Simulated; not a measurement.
System: LaS (space group Fm-3m).

Computed with an electronic-structure code: all-electron LAPW DFT, no spin polarisation; energies at scaled volumes of the given cell, shape and fractions fixed, counted from the fit's minimum, third-order Birch-Murnaghan fit. All runs: no spin polarisation.

k mesh 8×8×8; occupations Fermi–Dirac; smearing width 0.05 eV; potentials all electron LAPW, scalar relativistic.

What does the calculation give for the pressure against volume, with one curve for each functional? The cases: r2SCAN; LDA.

The fitted equilibrium volumes, smallest first, are LDA 24.010, r2SCAN 25.549 Å³/atom. The fitted bulk moduli, smallest first, are r2SCAN 84.0, LDA 95.1 GPa. For r2SCAN, the pressure falls from 8.08 GPa at volume 23.57 Å³/atom to −3.05 GPa at 26.58 Å³/atom, and changes sign near 25.55 Å³/atom. For LDA, the pressure falls from 1.82 GPa at volume 23.57 Å³/atom to −7.68 GPa at 26.58 Å³/atom, and changes sign near 24.01 Å³/atom.

r2SCAN:
```
volume (Å³/atom)  pressure (GPa)
           23.57            8.08
           24.07            5.70
           24.57            3.56
           25.08            1.63
           25.58           -0.10
           26.08           -1.65
           26.58           -3.05
```

LDA:
```
volume (Å³/atom)  pressure (GPa)
           23.57            1.82
           24.07           -0.25
           24.57           -2.10
           25.08           -3.75
           25.58           -5.21
           26.08           -6.52
           26.58           -7.68
```

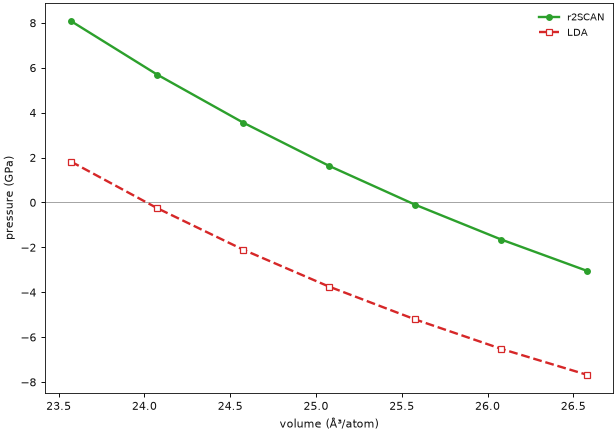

Wall times with 2 atoms in the input: LDA equation of state, 24 s; r2SCAN equation of state, 34 s. They ran on 2 threads of Arm Neoverse V1. The times give a sense of scale, and aren't a controlled comparison. The hosts were shared with other jobs. The program was a development build.
